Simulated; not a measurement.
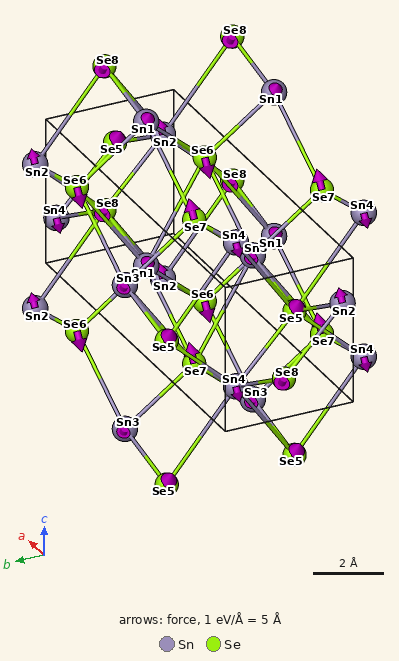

Starting geometry of solid SnSe (set up in Pnma) with the computed forces as purple arrows. The picture is a ball-and-stick view of the cell of the calculation, seen from a free direction.

Theory: DFT PBEsol, scalar-relativistic, plane waves, PAW.

The input:
```yaml
crystal:
  lattice:
    - [11.6644585, 0.0, 0.0]
    - [0.0, 4.12625095, 0.0]
    - [0.0, 0.0, 4.70090745]
  atoms:
    - { symbol: Sn, position: [0.61878685, 0.75, 0.3765543] }
    - { symbol: Sn, position: [0.88121315, 0.25, 0.8765543] }
    - { symbol: Sn, position: [0.38121315, 0.25, 0.6234457] }
    - { symbol: Sn, position: [0.11878685, 0.75, 0.1234457] }
    - { symbol: Se, position: [0.14855303, 0.25, 0.5091818] }
    - { symbol: Se, position: [0.64855303, 0.25, 0.9908182] }
    - { symbol: Se, position: [0.35144697, 0.75, 0.0091818] }
    - { symbol: Se, position: [0.85144697, 0.75, 0.4908182] }
basis:
  ecutwfc: 420
kpoints:
  mp_grid: { grid: [4, 8, 6] }
hamiltonian:
  xc: pbesol
scf:
  occupations: { method: gaussian, width: 0.02 }
output:
  forces: true
  stress: true
  eigenvalues: true
relax:
  adjacent_minimum: "off"
  f_tol: 0.005
  max_steps: 80
  cell: { stress_tol: 0.05 }
```

Command:
```bash
dft run input.yaml --threads 2 --pin off --max-ram 5120MiB --backend cpu --events-out ev --progress --plain --runs-dir out
```

### Is this structure relaxed? If not, where do the atoms go?

It isn't relaxed: the largest force vector, on Se atoms, is 0.13 eV/Å. The atoms end up moving mostly along the starting forces (cosine between the two patterns 0.87). The largest moves relative to the cell, 0.13 Å, are those of Sn1, Sn2, Sn3 and Sn4. Sn1 goes along +c. Largest moves by element: Sn 0.13 Å, Se 0.09 Å. Cell: a 11.664 → 11.433 Å (−2.0 %), b 4.126 → 4.154 Å (+0.7 %), c 4.701 → 4.358 Å (−7.3 %). Volume −8.5 %. Some distances before and after: Sn1–Se6 3.566 → 3.252 Å, Sn1–Se7 3.565 → 3.417 Å, Sn1–Se6 (another image) 2.769 → 2.809 Å, Sn1–Se8 2.767 → 2.752 Å. Bond angles that change, for instance: Sn1–Se6–Sn2 104.5° → 100.0°. The space group stays Pnma (No. 62). Over 8 accepted moves (9 points after the start) the energy falls by 22.3 meV per atom. Largest force component: 0.11 eV/Å at the start, 0.0028 eV/Å at the end. The pressure goes from −1.63 to −0.01 GPa. The SCF was repeated once at an unchanged geometry on a basis and grid sized afresh for the cell, which shifted the energy by 0.3 meV per atom at most. Cost: 9.9 min on 2 threads of Arm Neoverse N1 (shared host), peak memory 0.99 GiB.
